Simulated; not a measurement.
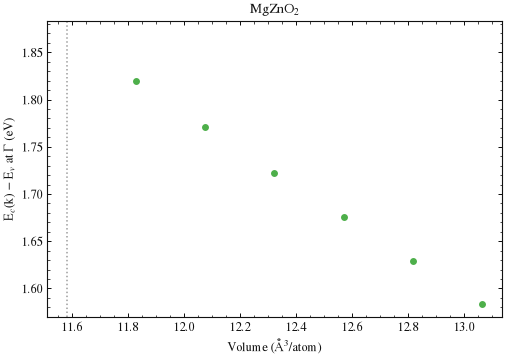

Lowest conduction level at Γ, counted from the valence-band top at Γ. One run is left out (dotted line).

System: MgZnO2, space group P3m1 (No. 156), 4 atoms in the cell. The cell is scaled at fixed shape and fractional positions. At 12.32 Å³/atom, a = 3.306 Å, c = 5.209 Å (hexagonal axes). Computed with an electronic-structure code: PBE, built-in PAW, no spin polarisation, no spin-orbit coupling, 9×9×5 k mesh, 420 eV cutoff, Fermi-Dirac smearing of 0.05 eV.

| volume | Γ (eV) |
| --- | --- |
| 11.83 Å³/atom | 1.82 |
| 12.08 Å³/atom | 1.77 |
| 12.32 Å³/atom | 1.72 |
| 12.57 Å³/atom | 1.68 |
| 12.82 Å³/atom | 1.63 |
| 13.06 Å³/atom | 1.58 |

Question: What does the missing run, at 11.58 Å³/atom, give?

Answer: A fit through the other points against the logarithm of the volume gives 1.87 eV at Γ (a straight line). The run itself gives 1.87 eV, within 0.01 eV of the estimate.

Question: What is the deformation potential dE/d ln V?

Answer: A straight line against ln V has a slope of −2.4 eV at Γ.

LDA, GGA and most meta-GGA functionals understate gaps. The cell comes from a database of computed structures, and whether it is the stable form of this composition wasn't checked. A mesh with an odd division misses points of the zone boundary, where a smaller gap can lie.

Time and hardware: 7 timed runs behind this (PBE single point; inputs of 4 atoms) needed 1.2 to 1.9 s of wall time each (median 1.4 s), on 2 threads of Intel Xeon 6975P-C (Granite Rapids). Launch command: `dft run input.yaml --threads 2 --pin off --max-ram 5120MiB --backend cpu --events-out ev --progress --plain --runs-dir out`. The hosts were shared with other jobs. The program was a development build.
